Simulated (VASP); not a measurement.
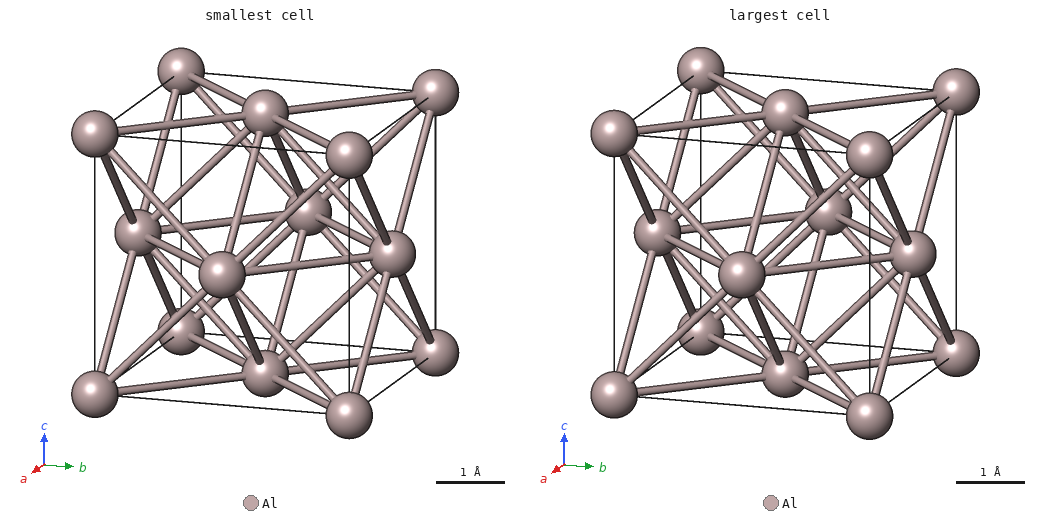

Al, face-centred cubic (Cu type), space group Fm-3m (No. 225), relaxed (cell and atoms, zero pressure) with five choices of dispersion term on top of SCAN; the smallest and the largest of the relaxed conventional cells are drawn to one scale (sticks follow a distance rule). The start was a measured structure from the Crystallography Open Database.

Alike in all runs: VASP 6.6.1; functional SCAN; VASP's PAW PBE potentials, release 64 (Al); cutoff 600 eV; k mesh 11 × 11 × 11 on the run's cell of 1 atom; occupations fermi-dirac, width 0.05 eV; no spin polarisation; no spin-orbit coupling. All runs are metallic.

| level | volume (Å³/atom) | a (Å) |
| --- | --- | --- |
| rVV10 | ? | ? |
| none | 16.11 | 4.009 |
| D3(BJ) | 15.90 | 3.992 |
| D4 | 15.92 | 3.994 |
| D3 | 15.99 | 3.999 |

What does rVV10 give?

Volume 16.07 Å³/atom; a 4.006 Å. That is between D3 and none in volume.

Order the levels by the relaxed volume, smallest first.

D3(BJ) (15.90 Å³/atom), D4 (15.92 Å³/atom), D3 (15.99 Å³/atom), rVV10 (16.07 Å³/atom), none (16.11 Å³/atom). Rows within a few tenths of a per cent can't be told apart.

The deposited cell has 16.60 Å³/atom. Which level comes closest?

none, off by −3.0 %; the range runs from −4.2 to −3.0 %. The runs are static, without thermal expansion or zero-point motion.

Caveat: the potentials were made with another functional, which shifts all volumes alike; pairwise dispersion terms can overbind metals strongly.

Cost: 5 timed runs behind this took 49 s to 2.2 min of wall time each (median 50 s), on one MPI rank of Intel Xeon Platinum 8488C (Sapphire Rapids). Among them: SCAN cell relaxation, 49 s; SCAN+D3 cell relaxation, 49 s; SCAN+D3(BJ) cell relaxation, 50 s; SCAN+D4 cell relaxation, 50 s. Launch command: `mpirun -np 1 vasp_std > vasp.out`. The times give a sense of scale, and aren't a controlled comparison. The hosts were shared with other jobs.
